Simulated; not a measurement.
Cell and atoms:

```xyz
5
Lattice="3.8687 0.0000 0.0000 0.0000 3.8687 0.0000 0.0000 0.0000 3.9883" Properties=species:S:1:pos:R:3 pbc="T T T"
K     1.9343    1.9343    1.9942
Ta    0.0000    0.0000    0.0000
O     1.9343    0.0000    0.0000
O     0.0000    1.9343    0.0000
O     0.0000    0.0000    1.9942
```

> Describe what this structure looks like.

The solid is KTaO₃. It belongs to space group P4/mmm (No. 123) and has a primitive tetragonal lattice. The cell has 5 atoms, namely 1 K, 1 Ta, 3 O. Each K atom is coordinated by twelve O in a cuboctahedral arrangement at 2.74 to 2.78 Å. The coordination shell of Ta holds six O in an octahedral arrangement at 1.93 to 1.99 Å. The coordination shell of O holds four K and two Ta in a distorted octahedral arrangement (2.74 to 2.78 Å to K, 1.93 to 1.99 Å to Ta). The bonds build a three-dimensional framework.

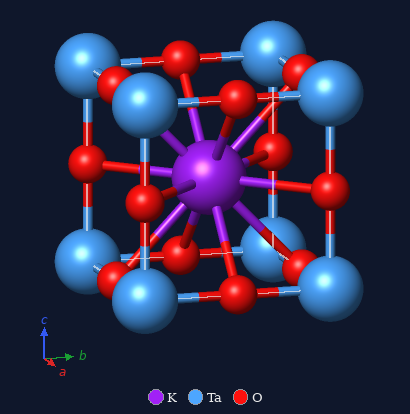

Structure drawing (ball-and-stick), viewed slightly off an axis. Atoms at the boundary of the conventional unit cell (the box) are drawn once for each face, edge or corner they touch. Colours: potassium purple, tantalum blue, oxygen red.

The cell started as a measured structure from the Crystallography Open Database. The cell was then strained or its atoms displaced on purpose. It went into a calculation with the program.

At this level of theory the cell isn't at rest (compressed, at 8 GPa), so its distances can differ from those at equilibrium, the more so the softer the solid.

Run time: the run behind this (5 atoms in its input) took 3 s (wall time) on 2 threads of Arm Neoverse V1, with a peak memory of 0.4 GiB. Launch command: `dft run input.yaml --threads 2 --pin off --max-ram 8192MiB --backend cpu --events-out ev --progress --plain --runs-dir out`. The host was shared with other jobs. The program was a development build.
